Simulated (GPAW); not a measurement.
# ZnSe (Stilleite) (F-43m) in GPAW: a series of runs, part 2 of 2

GPAW 26.7.0. Earlier steps stand in the parts before.

### 4 Band structure, PBEsol, spin-orbit coupling, no magnetisation

run.py

```python
import numpy as np
from ase.dft.bandgap import bandgap
from ase.io import read, write
from ase.units import GPa
from gpaw import GPAW, PW, setup_paths
from gpaw.spinorbit import soc_eigenstates

setup_paths.insert(0, '.')

atoms = read('ZnSe.xyz')

calc = GPAW(mode=PW(600),
            xc='PBEsol',
            kpts={'size': (6, 6, 6), 'gamma': True},
            occupations={'name': 'fermi-dirac', 'width': 0.05},
            nbands=18,
            convergence={'density': 1e-05, 'energy': 1e-05},
            maxiter=150,
            txt='gpaw.txt')
atoms.calc = calc
energy = atoms.get_potential_energy()
forces = atoms.get_forces()
stress = atoms.get_stress()
calc.write('gs.gpw')
write('result.traj', atoms)
print(f'Energy: {energy:.6f} eV')
print('Forces (eV/A):')
print(forces.round(4))
print('Stress (GPa):', (stress / GPa).round(3))
print('Fermi level:', round(calc.get_fermi_level(), 4), 'eV')
print(f'Gap: {bandgap(calc)[0]:.4f} eV, direct: {bandgap(calc, direct=True)[0]:.4f} eV')

path = atoms.cell.bandpath('GXWKGLUWLK,UX', npoints=60, eps=1e-4)
bs_calc = calc.fixed_density(kpts=path, symmetry='off', nbands=29,
                             convergence={'bands': 'CBM+6.0', 'eigenstates': 1e-6}, txt='bands.txt')
bs = bs_calc.band_structure()
bs.write('bs.json')
print(f'Gap on the path: {bandgap(bs_calc)[0]:.4f} eV')

soc = soc_eigenstates(bs_calc, theta=0, phi=0)
np.savetxt('soc_bands.dat', soc.eigenvalues(), fmt='%.4f')
mesh = soc_eigenstates('gs.gpw', theta=0, phi=0)
np.savetxt('soc_mesh.dat', mesh.eigenvalues(), fmt='%.4f')
print('Fermi level with spin-orbit coupling:', round(mesh.fermi_level, 4), 'eV')
```

ZnSe.xyz

```xyz
2
Lattice="0.0000000000 2.8338000000 2.8338000000 2.8338000000 0.0000000000 2.8338000000 2.8338000000 2.8338000000 0.0000000000" Properties=species:S:1:pos:R:3 pbc="T T T"
Se     4.2507000000      4.2507000000      4.2507000000
Zn     0.0000000000      0.0000000000      0.0000000000
```

Potentials or basis: PAW data sets generated in the run's folder for this functional, pw.

Run with:

```
> gpaw-setup -f PBEsol Se Zn
> OMP_NUM_THREADS=1 python run.py
```

gpaw.txt:

```text
__  _  _
 | _ |_)|_||  |
 |__||  | ||/\| - 26.7.0

Input parameters:
  mode=PW(ecut=600.0),
  convergence={'density': 1e-05, 'energy': 1e-05},
  kpts=MonkhorstPack(size=(6, 6, 6), gamma=True),
  maxiter=150,
  nbands=18,
  occupations=Occupations(name='fermi-dirac', width=0.05),
  xc=XC(name='PBEsol')

Diagonalizing LCAO Hamiltonian
Converting LCAO to pw mode

                    Se

       Zn

Atoms  # Å, Bohr magnetons
|   | symbol |        x |        y |        z |    initial magnetic moments |
|---|--------|----------|----------|----------|-----------------------------|
| 0 |     Se | 4.250700 | 4.250700 | 4.250700 | ( 0.0000,  0.0000,  0.0000) |
| 1 |     Zn | 0.000000 | 0.000000 | 0.000000 | ( 0.0000,  0.0000,  0.0000) |

Unit cell  # Å
| periodic |        x |        y |        z |  lengths |    angles |
|----------|----------|----------|----------|----------|-----------|
|      yes | 0.000000 | 2.833800 | 2.833800 | 4.007598 | 60.000000 |
[... 175 lines left out ...]

Converged in 9 steps
Energy contributions relative to reference atoms: (reference = -114881.077215)

Energy contributions:
  Kinetic:          10.054035
  Coulomb:          -8.529483
  Zero:             -0.041258
  External:          0.000000
  Xc:               -8.323095
  Entropy:          -0.000000
  Spinorbit:         0.000000
  ----------------------------
  Free energy:      -6.839800
  Extrapolated:     -6.839800

dipole moment: (-7.091090, -7.091090, -7.091090)  # |e|*Ang

Fermi level: 4.360
Eigenvalues  # (at kpt = [0.000, 0.000, 0.000])
| band index |      eig [eV] | occ [0-2] |
|------------|---------------|-----------|
|          0 |        -9.528 |     2.000 |
|          1 |        -2.794 |     2.000 |
|          2 |        -2.794 |     2.000 |
|          3 |        -2.794 |     2.000 |
|          4 |        -2.429 |     2.000 |
|          5 |        -2.429 |     2.000 |
[... 10 lines left out ...]
|         16 |        16.664 |     0.000 |
|         17 |        16.664 |     0.000 |

Gap: 1.175 eV
Transition (v -> c):
  (s=0, k=0, n=8, [0.00, 0.00, 0.00]) -> (s=0, k=0, n=9, [0.00, 0.00, 0.00])
No difference between direct/indirect transitions

Forces  # eV/Ang
|       x |        y |       z |
|---------|----------|---------|
| 0.00000 | -0.00000 | 0.00000 |  # Se   0
| 0.00000 | -0.00000 | 0.00000 |  # Zn   1

Stress tensor  # eV/Ang^3
|         x |        y |         z |
|-----------|----------|-----------|
|  0.007049 | 0.000000 | -0.000000 |
|  0.000000 | 0.007049 |  0.000000 |
| -0.000000 | 0.000000 |  0.007049 |

# Writing to gs.gpw (mode='')
```

stdout:

```text
Energy: -6.839800 eV
Forces (eV/A):
[[ 0. -0.  0.]
 [ 0. -0.  0.]]
Stress (GPa): [ 1.129  1.129  1.129  0.    -0.     0.   ]
Fermi level: 4.3599 eV
Gap: 1.1753 eV, direct: 1.1753 eV
Gap on the path: 1.1753 eV
Fermi level with spin-orbit coupling: 4.4167 eV
```

Run time: 45 s. Hardware: 1 thread of Intel Xeon Platinum 8259CL at 2.50GHz (Skylake/Cascade Lake), shared host; peak memory 0.25 GiB.

Results:

- Free energy: -6.8398 eV
- Pressure: -1.1 GPa
- Band gap on the k mesh: 1.04 eV, direct
- Band gap along the path: 1.04 eV, direct

Levels at the corners of the path, in eV from the valence-band top:
```
point  band 15  band 16  band 17  band 18  band 19  band 20  band 21  band 22
    Γ     0.00     0.00     0.00     0.00     1.04     1.04     5.51     5.51
    X    -2.43    -2.43    -2.25    -2.25     2.71     2.71     3.25     3.25
    W    -3.05    -2.86    -2.82    -2.80     5.16     5.22     5.37     5.48
    K    -3.32    -3.21    -1.94    -1.94     3.34     3.34     5.33     5.44
    Γ     0.00     0.00     0.00     0.00     1.04     1.04     5.51     5.51
    L    -1.13    -1.13    -0.89    -0.89     2.32     2.32     6.14     6.14
    U    -3.32    -3.21    -1.94    -1.94     3.34     3.34     5.33     5.44
    W    -3.05    -2.86    -2.82    -2.80     5.16     5.22     5.37     5.48
    L    -1.13    -1.13    -0.89    -0.89     2.32     2.32     6.14     6.14
    K    -3.32    -3.21    -1.94    -1.94     3.34     3.34     5.33     5.44
    U    -3.32    -3.21    -1.94    -1.94     3.34     3.34     5.33     5.44
    X    -2.43    -2.43    -2.25    -2.25     2.71     2.71     3.25     3.25
```

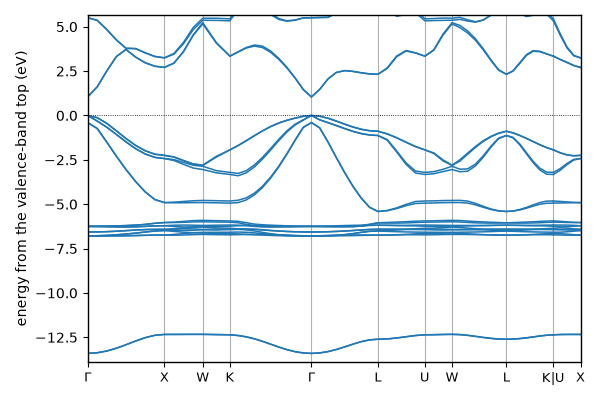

Bands along the path.

Caveat: spin-orbit coupling was added after a scalar SCF, so levels and gaps hold it while energy, forces, pressure and moments don't; this program's spin-orbit splittings come out too wide for heavy elements.

### 5 Band structure, RPBE

run.py

```python
from ase import Atoms
from ase.dft.bandgap import bandgap
from ase.io import write
from ase.units import Bohr, GPa
from gpaw import GPAW, PW
from gpaw.elf import elf_from_dft_calculation

atoms = Atoms(['Se', 'Zn'],
              cell=[[0.0, 2.8338, 2.8338],
                    [2.8338, 0.0, 2.8338],
                    [2.8338, 2.8338, 0.0]],
              scaled_positions=[[0.75, 0.75, 0.75],
                                [0.0, 0.0, 0.0]],
              pbc=True)

calc = GPAW(mode=PW(600),
            xc='RPBE',
            kpts={'size': (8, 8, 8), 'gamma': True},
            occupations={'name': 'fermi-dirac', 'width': 0.05},
            nbands=18,
            convergence={'density': 1e-05, 'energy': 1e-05},
            maxiter=150,
            txt='gpaw.txt')
atoms.calc = calc
energy = atoms.get_potential_energy()
forces = atoms.get_forces()
stress = atoms.get_stress()
calc.write('gs.gpw')
write('result.traj', atoms)
print(f'Energy: {energy:.6f} eV')
print('Forces (eV/A):')
print(forces.round(4))
print('Stress (GPa):', (stress / GPa).round(3))
print('Fermi level:', round(calc.get_fermi_level(), 4), 'eV')
print(f'Gap: {bandgap(calc)[0]:.4f} eV, direct: {bandgap(calc, direct=True)[0]:.4f} eV')

# fields on the real-space grid
write('density.cube', atoms, data=calc.get_pseudo_density() * Bohr**3)
write('potential.cube', atoms, data=calc.get_electrostatic_potential())
write('elf.cube', atoms, data=elf_from_dft_calculation(calc).data)

path = atoms.cell.bandpath('GXWKGLUWLK,UX', npoints=80, eps=1e-4)
bs_calc = calc.fixed_density(kpts=path, symmetry='off', nbands=29,
                             convergence={'bands': 'CBM+6.0', 'eigenstates': 1e-6}, txt='bands.txt')
bs = bs_calc.band_structure()
bs.write('bs.json')
print(f'Gap on the path: {bandgap(bs_calc)[0]:.4f} eV')
```

Potentials or basis: the program's PAW data sets (release 1.2.1) made for this functional, pw.

Run with:

```
> OMP_NUM_THREADS=1 python run.py
```

Run time: 58 s. Hardware: 1 thread of Intel Xeon Platinum 8259CL at 2.50GHz (Skylake/Cascade Lake), shared host; peak memory 0.26 GiB.

Results (log left out):

* Free energy: -5.4084 eV
* Pressure: 4.5 GPa
* Band gap on the k mesh: 1.46 eV, direct
* Band gap along the path: 1.46 eV, direct

Levels at the corners of the path, in eV from the valence-band top:
```
point  band 7  band 8  band 9  band 10  band 11  band 12
    Γ    0.00    0.00    0.00     1.46     5.87     5.87
    X   -4.70   -2.17   -2.17     3.13     3.57    10.91
    W   -4.63   -2.73   -2.62     5.60     5.62     7.08
    K   -4.66   -3.04   -1.78     3.71     5.70     9.19
    Γ    0.00    0.00    0.00     1.46     5.87     5.87
    L   -5.17   -0.86   -0.86     2.68     6.45     6.45
    U   -4.66   -3.04   -1.78     3.71     5.70     9.19
    W   -4.63   -2.73   -2.62     5.60     5.62     7.08
    L   -5.17   -0.86   -0.86     2.68     6.45     6.45
    K   -4.66   -3.04   -1.78     3.71     5.70     9.19
    U   -4.66   -3.04   -1.78     3.71     5.70     9.19
    X   -4.70   -2.17   -2.17     3.13     3.57    10.91
```

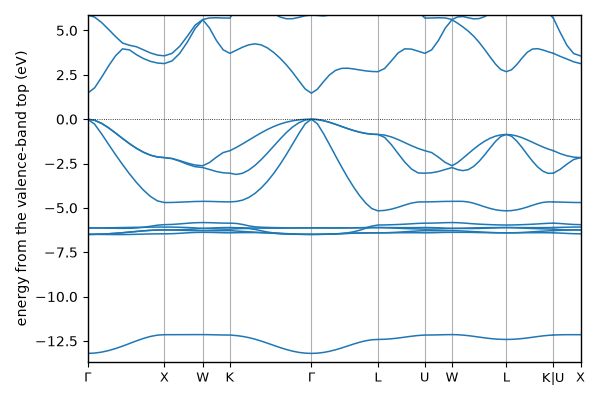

Bands along the path.

Axes a, b and c in the maps are those of the conventional cell.

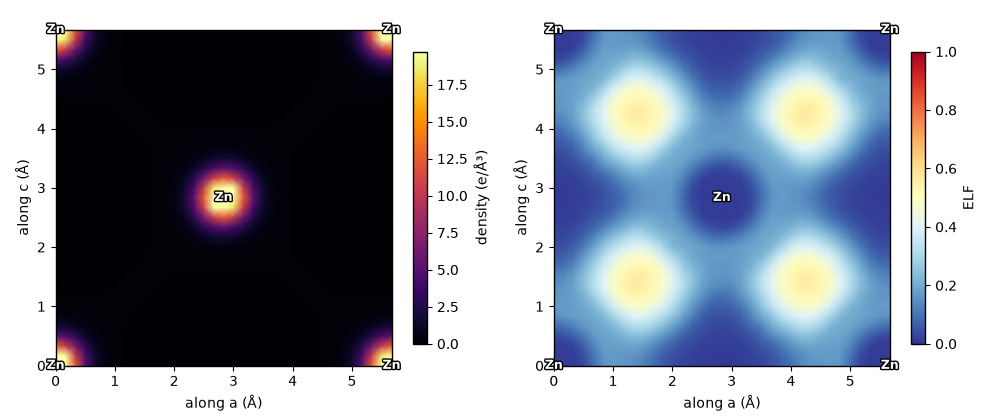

Density (left) and ELF (right) in the ac plane at y = 0.000 (fractional), which holds Zn. Only atoms in the plane are labelled; the density scale stops at 19.73 e/Å³. Both are smooth PAW fields of the valence electrons: close to the nuclei they are not physical.

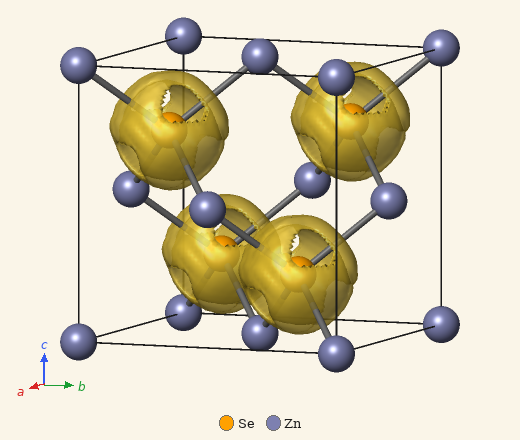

Surface of ELF = 0.70, just under the lower of the main maxima, in one cell; it is cut at the cell's faces.

Maxima of ELF: 0.76 on the Se–Zn line, 1.0 Å from Se; 0.76 beside Se, off the lines to its neighbours, 1.1 Å from Se.

### 6 Summary

| level | potentials or basis | spin | k mesh | band points | spin axis theta (degrees) | spin axis phi (degrees) | soc after scf | gap on the mesh (eV) | pressure (GPa) |
| --- | --- | --- | --- | --- | --- | --- | --- | --- | --- |
| LDA | the program's PAW data sets (release 1.2.1) made for this functional, pw | off | 8 × 8 × 8 | 100 | - | - | - | 1.04 | -3.6 |
| PBEsol | PAW data sets generated in the run's folder for this functional, pw | off | 8 × 8 × 8 | 100 | - | - | - | 1.18 | -1.2 |
| PBEsol | PAW data sets generated in the run's folder for this functional, pw | SOC, no magnetisation | 6 × 6 × 6 | 60 | 0 | 0 | second variation | 1.04 | -1.1 |
| RPBE | the program's PAW data sets (release 1.2.1) made for this functional, pw | off | 8 × 8 × 8 | 80 | - | - | - | 1.46 | 4.5 |

Alike in all rows: task band structure; cell as given; cutoff (eV) 600; smearing fermi-dirac 0.05 eV.

Caveats: spin-orbit coupling was added after a scalar SCF, so levels and gaps hold it while energy, forces, pressure and moments don't (some runs); this program's spin-orbit splittings come out too wide for heavy elements (some runs).

Total energies depend on the potentials used, so only differences within one code and one set of settings carry meaning.

### 7 How close it comes

Step 2. A measured gap of ZnSe is 2.695 eV (an exciton energy, a little under the gap; 300 K; “Alloy Disordering Effects on the Thermal Conductivity and Energy Gap Temperature Dependence of Cd1−xZnxSe Ternary Crystals Grown by the Bridgman Method”, 2023, pmc:10253836); the calculated 1.04 eV misses it by -1.65 eV. Spin-orbit coupling on Se is left out. The value is that of LDA, without temperature or zero-point motion. Semilocal functionals fall short of measured gaps as a rule.

Step 3. Against the measured gap of ZnSe, 2.695 eV (an exciton energy, a little under the gap; 300 K; “Alloy Disordering Effects on the Thermal Conductivity and Energy Gap Temperature Dependence of Cd1−xZnxSe Ternary Crystals Grown by the Bridgman Method”, 2023, pmc:10253836), the calculated 1.18 eV is off by -1.52 eV. Spin-orbit coupling on Se is left out. The value is that of PBEsol, without temperature or zero-point motion. Semilocal functionals fall short of measured gaps as a rule.

Step 4. A measured gap of ZnSe is 2.695 eV (an exciton energy, a little under the gap; 300 K; “Alloy Disordering Effects on the Thermal Conductivity and Energy Gap Temperature Dependence of Cd1−xZnxSe Ternary Crystals Grown by the Bridgman Method”, 2023, pmc:10253836); the calculated 1.04 eV misses it by -1.65 eV. The value is that of PBEsol, without temperature or zero-point motion. Semilocal functionals fall short of measured gaps as a rule.

Step 5. Measured gap of ZnSe: 2.695 eV (an exciton energy, a little under the gap; 300 K; “Alloy Disordering Effects on the Thermal Conductivity and Energy Gap Temperature Dependence of Cd1−xZnxSe Ternary Crystals Grown by the Bridgman Method”, 2023, pmc:10253836). This calculation gives 1.46 eV (-1.23 eV). Spin-orbit coupling on Se is left out. The value is that of RPBE, without temperature or zero-point motion. Semilocal functionals fall short of measured gaps as a rule.
